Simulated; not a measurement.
Given this structure:

```yaml
crystal:
  lattice:
    - [3.72400, 0.00000, 0.00000]
    - [-1.86200, 3.22508, 0.00000]
    - [0.00000, 0.00000, 5.06200]
  atoms:
    - { symbol: Pt, position: [0.00000, 0.00000, 0.00000] }
    - { symbol: Se, position: [0.66667, 0.33333, 0.25000] }
    - { symbol: Se, position: [0.33333, 0.66667, 0.75000] }
```

### Give a crystallographic description of this input.

Composition: PtSe$_{2}$. The atoms follow space group P-3m1 (No. 164); the Bravais lattice is primitive hexagonal. This arrangement goes by the name cadmium iodide (CdI₂, 1T) type. Content of the cell: 1 Pt, 2 Se (Z = 1). The polyhedra are PtSe6 octahedra; they share edges. Each Pt atom is coordinated by six Se in a distorted octahedral arrangement at 2.49 Å. The Se atoms are each bonded to three Pt in a trigonal pyramidal arrangement at 2.49 Å. The contacts within bonding distance build PtSe2 layers parallel to (001).

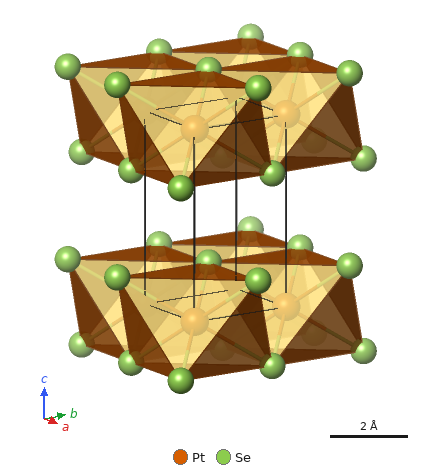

Polyhedral representation of a periodic structure, projected slightly off an axis. The wireframe shows the conventional unit cell. Some neighbours outside the box are added.

Source of the structure: a structure as deposited in the Crystallography Open Database. Earlier steps of the study, as a rule a relaxation of our own, may have changed the cell and positions, so they can lie some per cent off the listed ones. The program was used for an electronic-structure calculation on it.

Time and hardware: the PBEsol single point behind this (12 atoms in its input) needed 2.6 min of wall time on 2 threads of Arm Neoverse V1, with a peak memory of 2.4 GiB. Launch command: `dft run input.yaml --threads 2 --pin off --max-ram 5120MiB --backend cpu --events-out ev --progress --plain --runs-dir out`. The host was shared with other jobs. The program was a development build.
